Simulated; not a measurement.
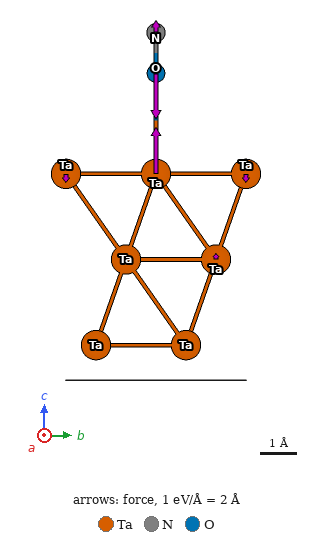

Starting geometry of a slab of composition Ta₁₂NO (cut from the Fm-3m phase) with the computed forces as purple arrows. A ball-and-stick model of the cell of the calculation, outlined in the plane, without the vacuum, seen along the a axis.

Case: 1 NO a cell, inverted, over a top Ta site. The slab is the (1 1 1) face of Ta with NO on it. 4 atoms are held fixed.

The calculation used DFT PBE+D3(BJ), scalar-relativistic, plane waves, PAW.

The input:
```yaml
crystal:
  lattice:
    - [5.9136804088, 0.0, 0.0]
    - [-2.9568402044, 5.1213974639, 0.0]
    - [0.0, 0.0, 23.9884998345]
  atoms:
    - { symbol: Ta, position: [0.3333333333, 0.1666666667, 0.3334931344] }
    - { symbol: Ta, position: [0.3333333333, 0.6666666667, 0.3334931344] }
    - { symbol: Ta, position: [0.8333333333, 0.1666666667, 0.3334931344] }
    - { symbol: Ta, position: [0.8333333333, 0.6666666667, 0.3334931344] }
    - { symbol: Ta, position: [0.6666666667, 0.3333333333, 0.4351027597] }
    - { symbol: Ta, position: [0.6666666667, 0.8333333333, 0.4351027597] }
    - { symbol: Ta, position: [0.1666666667, 0.3333333333, 0.4351027597] }
    - { symbol: Ta, position: [0.1666666667, 0.8333333333, 0.4351027597] }
    - { symbol: Ta, position: [0.0, 0.5, 0.5367042741] }
    - { symbol: Ta, position: [0.0, 0.0, 0.5367042741] }
    - { symbol: Ta, position: [0.5, 0.5, 0.5367042741] }
    - { symbol: Ta, position: [0.5, 0.0, 0.5367042741] }
    - { symbol: "N", position: [0.0, 0.5, 0.7042845741], spin: 1.0 }
    - { symbol: O, position: [0.0, 0.5, 0.6559280697] }
basis:
  ecutwfc: 420
kpoints:
  mp_grid: { grid: [4, 4, 1] }
hamiltonian:
  xc: pbe
  dispersion: d3bj
scf:
  occupations: { method: gaussian, width: 0.1 }
output:
  forces: true
  eigenvalues: true
  populations: true
magnetization:
  spin_polarized: true
relax:
  adjacent_minimum: "off"
  f_tol: 0.04
  max_steps: 100
  constraints: [{ sites: [0, 1, 2, 3] }]
efield:
  axis: 3
  dipole_correction: true
  ramp_width: 0.04
```

Launched with:
```bash
dft run input.yaml --threads 4 --pin off --max-ram 10240MiB --backend cpu --events-out ev --progress --plain --runs-dir out
```

What follows when this structure is relaxed?

Answer. It isn't relaxed: the largest force vector, on Ta9, is 0.67 eV/Å. The final displacements follow the starting forces only in part (cosine between the two patterns 0.57). The largest move is that of O14, 0.59 Å along the normal (−c). Largest moves by element: O 0.59 Å, N 0.54 Å, Ta 0.25 Å. The cell doesn't change. Near-neighbour distances that change, for instance: Ta9–O14 2.860 → 2.019 Å, Ta5–Ta9 2.976 → 3.160 Å, Ta5–Ta11 2.976 → 2.901 Å, N13–O14 1.160 → 1.205 Å. After 5 accepted moves (6 points after the start) the energy has fallen by 0.811 eV per cell of the calculation. Largest force component left free by the constraints: 0.67 eV/Å at the start, 0.035 eV/Å at the end. The line search rejected the trial step at point 3 of the run, counted from 0.

Limits of the set-up: the periodic images lie only 5.9 Å apart, so the values are limited by the cell's size.

Run time: the PBE+D3(BJ) relaxation behind this (14 atoms in its input) needed 2.5 min on 4 threads of Arm Neoverse V1, with a peak memory of 1.9 GiB. The host was shared, so the time is rough. The program was a development build.
